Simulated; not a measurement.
A series of calculations on SrHfN$_{2}$

### A change

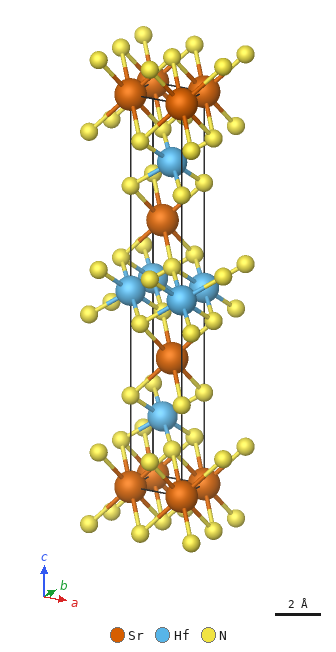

This is a symmetric starting cell of SrHfN2. A ball-and-stick model of the conventional cell (3 times the calculation's cell), seen slightly off an axis. Lengths and directions refer to the drawn axes.

Theory: DFT PBE, scalar-relativistic, plane waves, PAW. Set-up: plane-wave cutoff 420 eV; k-point mesh 12 × 12 × 12; occupations gaussian; smearing width 0.05 eV; no spin polarisation.

The variant: The cell is strained by −7.2 % along c and +1.8 % across it (volume −3.8 %) and the N atoms are displaced by 0.20 Å relative to the cell: N3 0.20 Å along +c. No relaxation follows. The starting cell wasn't computed here and needn't be at equilibrium, so pressure and forces aren't due to the change alone.

Input file:
```yaml
crystal:
  lattice:
    - [1.7086575597, 0.986493902, 5.4959380871]
    - [-1.7086575597, 0.986493902, 5.4959380871]
    - [0.0, -1.972987804, 5.4959380871]
  atoms:
    - { symbol: Sr, position: [0.0, 0.0, 0.0] }
    - { symbol: Hf, position: [0.5, 0.5, 0.5] }
    - { symbol: "N", position: [0.2445722809, 0.2445722809, 0.2445722809] }
    - { symbol: "N", position: [0.7554277191, 0.7554277191, 0.7554277191] }
basis:
  ecutwfc: 420
kpoints:
  mp_grid: { grid: [12, 12, 12] }
hamiltonian:
  xc: pbe
scf:
  occupations: { method: gaussian, width: 0.05 }
output:
  forces: true
  stress: true
  eigenvalues: true
  populations: true
```

Command:
```bash
dft run input.yaml --threads 1 --pin off --max-ram 1331MiB --backend cpu --events-out ev --progress --plain --runs-dir out
```

**What does the calculation give for the changed structure?**

Near-neighbour distances before and after: N–Sr 2.638 → 2.457 Å, Hf–N 2.265 → 2.354 Å. The space group stays R-3m (No. 166). The pressure is 5.9 GPa (not all of it need come from the change, since the unchanged cell can be under pressure at this level too). The principal stresses (compression positive) are 17.4 GPa along c and 0.2 GPa across it. The largest forces, 3.2 eV/Å, act on N3 and N4; on N3 it points along −c. The forces point straight back along the displacements (cosine −1.00).

Drawn alike, the variant:

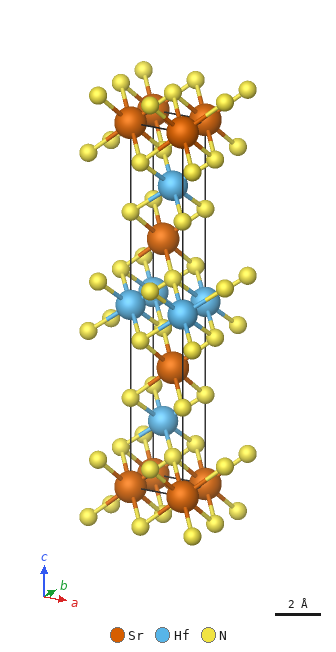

### A change

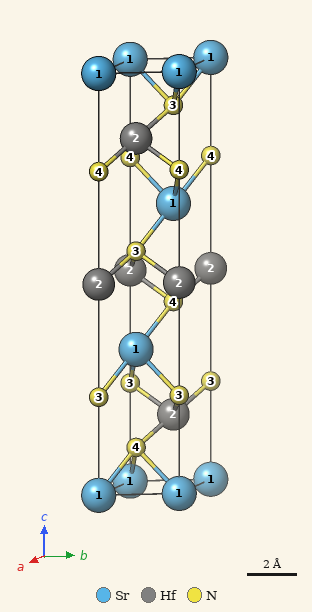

This is a symmetric starting cell of SrHfN2. The picture is a ball-and-stick view of the conventional cell (3 times the calculation's cell), seen slightly off an axis. Lengths and directions refer to the drawn axes.

All numbers below come from DFT PBE, scalar-relativistic, plane waves, PAW. Set-up: plane-wave cutoff 420 eV; k-point mesh 12 × 12 × 12; occupations gaussian; smearing width 0.05 eV; no spin polarisation.

The variant: The cell is strained by +3.6 % along c and +5.1 % across it (volume +14.5 %) and the N atoms are displaced by 0.22 Å relative to the cell: N3 0.22 Å along +c. No relaxation follows. The starting cell wasn't computed here and needn't be at equilibrium, so pressure and forces aren't due to the change alone.

What is the effect?

Answer. The pressure is −17.3 GPa (not all of it need come from the change, since the unchanged cell can be under pressure at this level too). The principal stresses (compression positive) are −19.7 GPa along c and −16.1 GPa across it. The largest forces, 3.1 eV/Å, act on N3 and N4; on N3 it points along −c. The forces point straight back along the displacements (cosine −1.00). Among the bonded contacts that change: Hf–N 2.265 → 2.491 Å, N–Sr 2.638 → 2.612 Å. The space group stays R-3m (No. 166).

The changed structure in the same view:

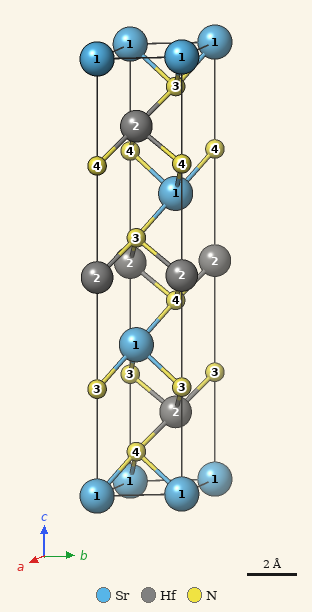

### Distortion

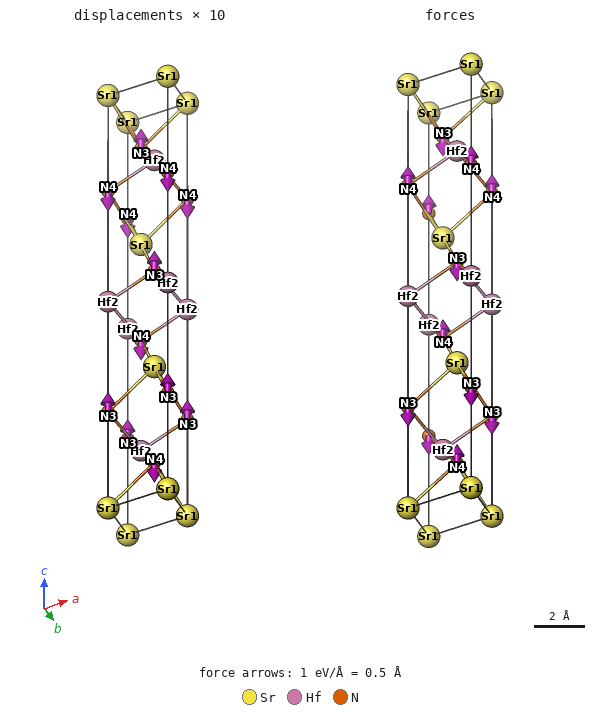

Left: a symmetric starting cell of SrHfN₂, with purple arrows for the displacements applied to it (without the part that the change of the cell carries along). Right: the displaced structure with the computed forces. Besides, the cell is strained by +2.7 % along c and +5.7 % across it (volume +14.6 %). A ball-and-stick model of the conventional cell (3 times the calculation's cell), seen from a free direction. Lengths and directions refer to the drawn axes.

Level of theory: DFT r2SCAN, scalar-relativistic, plane waves, PAW. Settings: plane-wave cutoff 500 eV; k-point mesh 12 × 12 × 12; occupations gaussian; smearing width 0.05 eV; no spin polarisation.

**How do the forces relate to the distortion?**

The N atoms are displaced by 0.09 Å relative to the cell: N3 0.09 Å along +c. No relaxation follows. The starting cell wasn't computed here and needn't be at equilibrium, so pressure and forces aren't due to the change alone. Some distances before and after: Hf–N 2.265 → 2.420 Å, N–Sr 2.638 → 2.694 Å. The space group stays R-3m (No. 166). The pressure is −19.9 GPa (not all of it need come from the change, since the unchanged cell can be under pressure at this level too). The principal stresses (compression positive) are −17.0 GPa along c and −21.4 GPa across it. The largest forces, 1.7 eV/Å, act on N3 and N4; on N4 it points along +c. The forces point straight back along the displacements (cosine −1.00).

Wall times with 4 atoms in the input: PBE single point (2 runs), 42 to 45 s each; r2SCAN single point, 1.9 min. They ran on one thread (processor not recorded). The times give a sense of scale, and aren't a controlled comparison. The program was a development build.
